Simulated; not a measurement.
Cell and atoms:

```cif
data_structure
_symmetry_space_group_name_H-M 'P 1'
_symmetry_Int_Tables_number 1
_cell_length_a 4.4577
_cell_length_b 4.4577
_cell_length_c 21.8721
_cell_angle_alpha 90.000
_cell_angle_beta 90.000
_cell_angle_gamma 120.000
_cell_volume 376.40
loop_
_atom_site_label
_atom_site_type_symbol
_atom_site_fract_x
_atom_site_fract_y
_atom_site_fract_z
_atom_site_occupancy
In1 In 0.00000 0.00000 0.00495 1
In2 In 0.33333 0.66667 0.16198 1
Sb1 Sb 0.33333 0.66667 0.29097 1
As1 As 0.00000 0.00000 0.12543 1
In3 In 0.66667 0.33333 0.33828 1
In4 In 0.00000 0.00000 0.49531 1
Sb2 Sb 0.00000 0.00000 0.62431 1
As2 As 0.66667 0.33333 0.45876 1
In5 In 0.33333 0.66667 0.67162 1
In6 In 0.66667 0.33333 0.82865 1
Sb3 Sb 0.66667 0.33333 0.95764 1
As3 As 0.33333 0.66667 0.79210 1
```

Q: Before looking at a picture, describe the arrangement of atoms.

A: The formula is In₂SbAs. The atoms follow space group R3m (No. 160); the Bravais lattice is rhombohedral (trigonal R). The cell has 12 atoms, namely 6 In, 3 Sb, 3 As. The neighbours of Sb are four In in a tetrahedral arrangement at 2.77 to 2.82 Å. Each As atom has four In in a tetrahedral arrangement at 2.64 to 2.69 Å around it. In takes two kinds of site: 3a with three Sb and one As in a tetrahedral arrangement (2.77 Å to Sb, 2.64 Å to As); 3a with three As and one Sb in a tetrahedral arrangement (2.69 Å to As, 2.82 Å to Sb). The bonds build a three-dimensional framework.

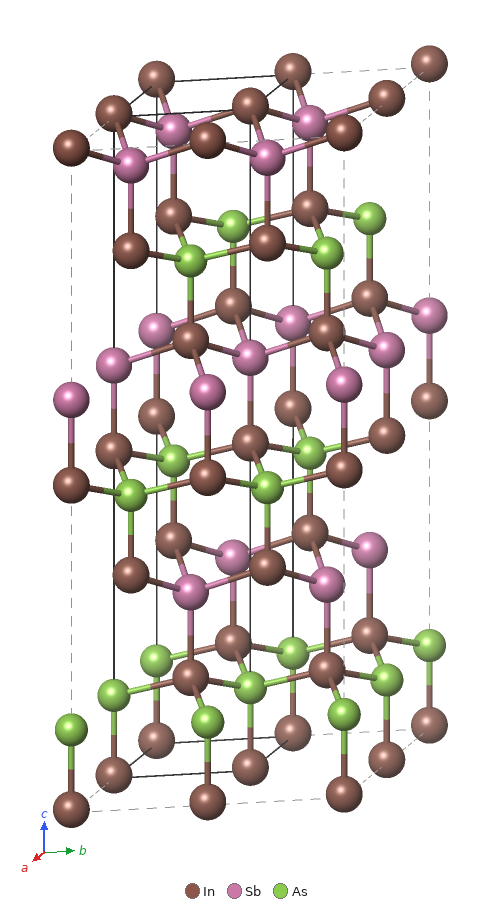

Crystal structure, ball-and-stick style, seen slightly off an axis. Solid lines give the conventional unit cell, repeated here 2×2×1 times.

The model was built from a structure listed in the Materials Project. The structure drawn was relaxed with the program, DFT PBEsol, scalar-relativistic, plane waves, PAW.

Cost: the PBEsol cell relaxation behind this (4 atoms in its input) took 9.8 min (wall time) on one thread of Arm Neoverse V1, with a peak memory of 0.88 GiB. The command was `dft run input.yaml --threads 1 --pin off --max-ram 2560MiB --backend cpu --events-out ev --progress --plain --runs-dir out`. The host was shared, and the program was a development build.
